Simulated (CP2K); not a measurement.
**BP: 6 runs along one coordinate**

System: BP (F-43m, 2 atoms in the cell).
Method: Kohn-Sham DFT of a periodic cell, PBEsol, GTH-PBE with UZH-TZVP basis, no spin polarisation (CP2K 2026.2).

The 6 runs differ only in the geometry, by an even scaling of the cell at fixed fractional positions. The structure derives from an entry of the Crystallography Open Database.

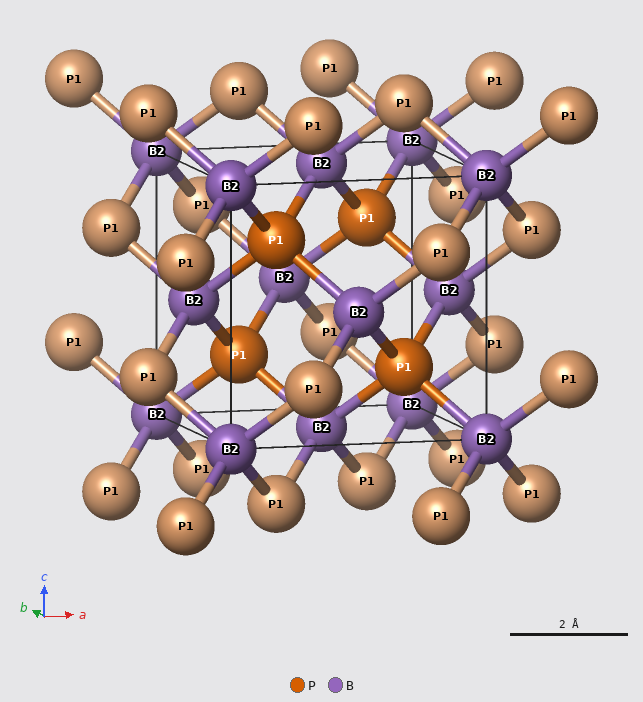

Figure 1. The structure of run 4 (ball-and-stick view of the cell 4 times as large as that of the calculation, set on its symmetry axes, seen at an oblique angle; neighbours outside the cell are drawn fainter; atoms are numbered from 1 in the order of the input).

**Input of run 4**
```
&GLOBAL
  PROJECT bp_eos
  RUN_TYPE ENERGY_FORCE
  PRINT_LEVEL LOW
&END GLOBAL
&FORCE_EVAL
  METHOD QS
  STRESS_TENSOR ANALYTICAL
  &DFT
    BASIS_SET_FILE_NAME BASIS_MOLOPT_UZH
    POTENTIAL_FILE_NAME POTENTIAL_UZH
    WFN_RESTART_FILE_NAME previous-RESTART.kp
    &MGRID
      CUTOFF 450
      REL_CUTOFF 60
      NGRIDS 5
    &END MGRID
    &QS
      METHOD GPW
      EPS_DEFAULT 1.0E-10
    &END QS
    &KPOINTS
      SCHEME MONKHORST-PACK 10 10 10
      GAMMA_CENTERED T
      SYMMETRY T
      SYMMETRY_BACKEND SPGLIB
    &END KPOINTS
    &SCF
      SCF_GUESS RESTART
      EPS_SCF 1.0E-6
      MAX_SCF 100
      ADDED_MOS 10
      CHOLESKY OFF
      EPS_EIGVAL 1.0E-7
      &DIAGONALIZATION ON
        ALGORITHM STANDARD
      &END DIAGONALIZATION
      &MIXING ON
        METHOD BROYDEN_MIXING
        ALPHA 0.4
        BETA 1.5
        NBUFFER 8
      &END MIXING
      &SMEAR ON
        METHOD FERMI_DIRAC
        ELECTRONIC_TEMPERATURE [K] 580.226
      &END SMEAR
    &END SCF
    &XC
      &XC_FUNCTIONAL
        &GGA_X_PBE_SOL
        &END GGA_X_PBE_SOL
        &GGA_C_PBE_SOL
        &END GGA_C_PBE_SOL
      &END XC_FUNCTIONAL
    &END XC
    &PRINT
      &KPOINTS ON
      &END KPOINTS
      &MULLIKEN ON
      &END MULLIKEN
      &MO ON
        ENERGIES T
        OCCUPATION_NUMBERS T
        &EACH
          QS_SCF 0
        &END EACH
        ADD_LAST NUMERIC
      &END MO
    &END PRINT
  &END DFT
  &SUBSYS
    &CELL
      A 3.2301018584 0.0000000000 0.0000000000
      B 1.6150509292 2.7973502662 0.0000000000
      C 1.6150509292 0.9324500888 2.6373671234
      PERIODIC XYZ
    &END CELL
    &COORD
      P   4.8451527876 2.7973502663 1.9780253425
      B   0.0000000000 0.0000000000 0.0000000000
    &END COORD
    &KIND P
      BASIS_SET TZVP-MOLOPT-PBE-GTH-q5
      POTENTIAL GTH-PBE-q5
    &END KIND
    &KIND B
      BASIS_SET TZVP-MOLOPT-PBE-GTH-q3
      POTENTIAL GTH-PBE-q3
    &END KIND
    &PRINT
      &ATOMIC_COORDINATES ON
      &END ATOMIC_COORDINATES
      &CELL ON
      &END CELL
      &SYMMETRY ON
      &END SYMMETRY
    &END PRINT
  &END SUBSYS
  &PRINT
    &FORCES ON
    &END FORCES
    &STRESS_TENSOR ON
    &END STRESS_TENSOR
  &END PRINT
&END FORCE_EVAL
```

Command:
```bash
OMP_NUM_THREADS=1 cp2k.psmp -i bp_eos.inp -o bp_eos.out
```

Run 2 differs from it as follows:
```diff
-      A 3.2301018584 0.0000000000 0.0000000000
-      B 1.6150509292 2.7973502662 0.0000000000
-      C 1.6150509292 0.9324500888 2.6373671234
+      A 3.1654824111 0.0000000000 0.0000000000
+      B 1.5827412056 2.7413881833 0.0000000000
+      C 1.5827412056 0.9137960611 2.5846055657
-      P   4.8451527876 2.7973502663 1.9780253425
+      P   4.7482236167 2.7413881833 1.9384541743
```

**Results, with one run withheld**

```csv
run,volume per atom (Å³),"free energy per atom, from the lowest run given (meV)",pressure (GPa),gap on the mesh (eV)
1,10.981,17.63,10.10,1.15
2,11.214,?,?,?
3,11.448,0.00,2.24,1.21
4,11.915,3.22,−4.25,1.25
5,12.149,11.49,−7.05,1.28
6,12.383,23.66,−9.60,1.30
```

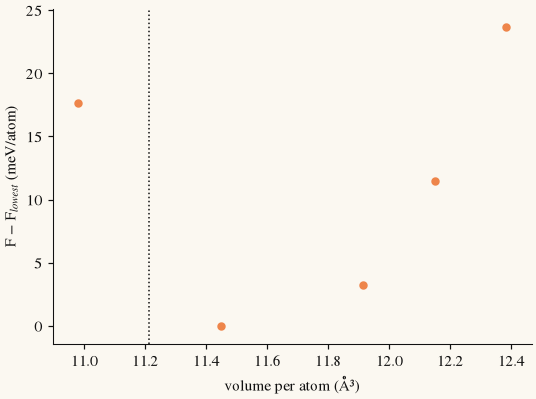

Figure 2. Free energy per atom of the runs given; the dotted line marks run 2.

What should run 2 give?

A cubic polynomial in V^(−2/3) (the Birch–Murnaghan form), fitted to the 5 runs given, misses them by under 0.01 meV per atom. With x = V^(−2/3) − 0.19341 Å⁻², it reads F = 0.035547 − 1241.2 x + 3.5623e+05 x² − 1.4432e+05 x³ (meV per atom). At run 2 it gives 5.97 meV per atom, and the run itself gives 5.96. The slope of the fit gives a pressure −dF/dV of 5.99 GPa there, and the run prints 5.98 GPa. The fit has its minimum at 11.599 Å³ per atom, where V d²F/dV² gives 166 GPa: the bulk modulus at this level, since symmetry fixes the shape and the positions. The gap on the mesh goes, without turning, from 1.15 eV in run 1 to 1.30 eV in run 6; run 2 has 1.18 eV. These are gaps of this functional on this mesh, which can miss the band edges; they aren't the measured gap.

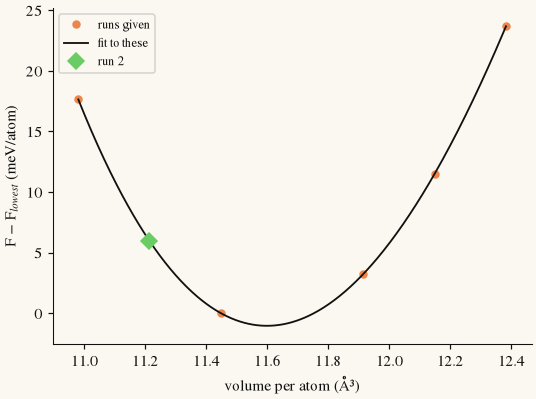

Figure 3. The fit and the withheld run.

**Some lines of the output (run 2)**
```
[...]
 MO| Band gap:            0.210472 a.u.          5.727241 eV
 MO| Band gap:            0.220869 a.u.          6.010145 eV
 MO| Band gap:            0.212131 a.u.          5.772369 eV
 MO| Band gap:            0.199173 a.u.          5.419785 eV
 MO| Band gap:            0.191528 a.u.          5.211749 eV
 MO| Band gap:            0.207768 a.u.          5.653648 eV
 MO| Band gap:            0.209676 a.u.          5.705567 eV
 MO| Band gap:            0.211610 a.u.          5.758205 eV
 MO| Band gap:            0.216280 a.u.          5.885272 eV
 MO| Band gap:            0.220002 a.u.          5.986547 eV
 MO| Band gap:            0.213071 a.u.          5.797945 eV
 MO| Band gap:            0.214767 a.u.          5.844115 eV
 MO| Band gap:            0.210647 a.u.          5.732006 eV
 MO| Band gap:            0.247657 a.u.          6.739103 eV
```

Timing: 6 timed runs behind this (PBEsol single point; inputs of 2 atoms) took 22 to 25 s of wall time each (median 24 s), on one thread of Arm Neoverse V2. The hosts were shared, so the times are rough.
